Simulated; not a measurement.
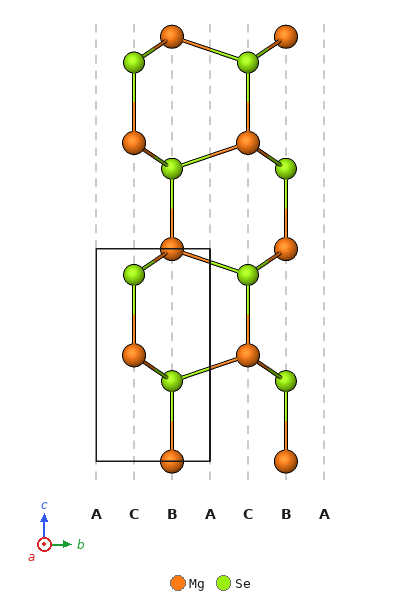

Projection along an edge of the hexagonal mesh, stacking direction c upwards. The dashed lines mark the three columns A (0, 0), B (1/3, 2/3) and C (2/3, 1/3). The sequence starts with the first layer at or above the cell's origin.

MgSe (space group P6_3mc, No. 186). Coordinates: coordinates from a relaxation in a fixed cell with DFT PBE, scalar-relativistic, plane waves, PAW.

Q: Give the sequence of layers in one repeat, with element and column.

A: Mg(B) – Se(B) – Mg(C) – Se(C) (four layers in 6.82 Å).

Q: How are the Se layers alone stacked?

A: Se layers alone: BC, the hexagonal close-packed type.

Q: Which positions between or in the Se layers do the other atoms fill?

A: Mg: two tetrahedral sites in each hexagonal cell.

Q: What short polytype symbol fits?

A: Polytype symbol 2H, the symbol of a tetrahedral polytype (number of double layers in the repeat and lattice).

Time and hardware: the PBE relaxation behind this (4 atoms in its input) took 16 s of wall time on one thread of Intel Xeon Platinum 8259CL (Skylake/Cascade Lake). The host was shared, and the program was a development build.
